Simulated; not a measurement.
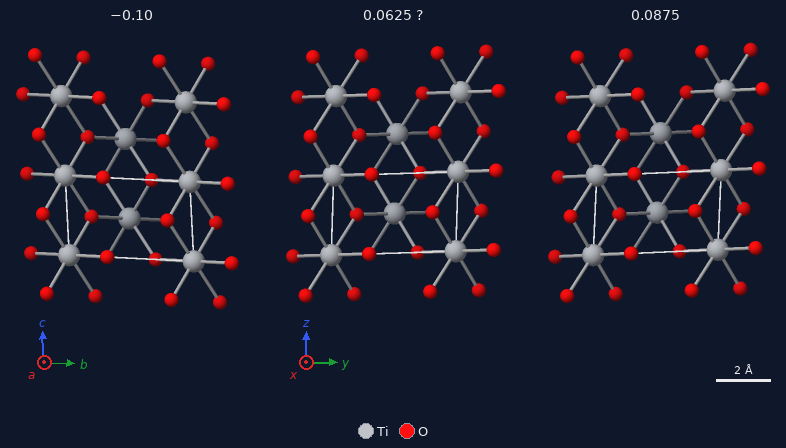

A scan of solid TiO2 (P4_2/mnm): the cell is strained in shear in the yz plane, with the atoms kept at their fractional coordinates. x, y and z are the Cartesian axes of the input. Style: ball-and-stick. Shown: the cell of the calculation, repeated 1 × 1 × 2 with one cell outlined, along the a axis.

The calculation used an electronic-structure code, DFT PBE, scalar-relativistic, plane waves, PAW. Set-up: plane-wave cutoff 420 eV; k-point mesh 6 × 6 × 10; occupations gaussian; smearing width 0.05 eV; no spin polarisation. Energies (free energies at the smearing named) are counted from the relaxed crystal.

```
engineering shear strain  energy change (meV/atom)
                 −0.1000                      45.3
                 −0.0500                      11.3
                  0.0000                       0.0
                  0.0125                       0.7
                  0.0250                       2.8
                  0.0375                       6.3
                  0.0625                         ?
                  0.0750                      25.4
                  0.0875                      34.6
```

### Fill in the missing row.

A straight line between the two neighbours gives 19.0 meV/atom. A cubic through the four nearest rows (0.0250, 0.0375, 0.0750, 0.0875) gives, with Lagrange weights, (−0.2000)(2.8) + (0.5000)(6.3) + (1.0000)(25.4) + (−0.3000)(34.6) = 17.6 meV/atom. The calculation gives 17.6 meV/atom, so the cubic is right to the digits shown and the straight line 1.4 meV/atom too high, as the curve bends upwards here.

The whole profile:

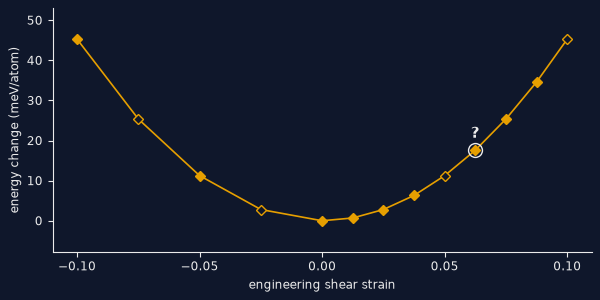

Cost: 9 of the runs behind this (PBE single point; inputs of 6 atoms) took 8 to 26 s of wall time each (median 17 s), on one thread of AMD EPYC 7R43 (Zen 3). Launch command: `dft run input.yaml --threads 1 --pin off --max-ram 2560MiB --backend cpu --events-out ev --progress --plain --runs-dir out`. The hosts were shared, and the program was a development build.
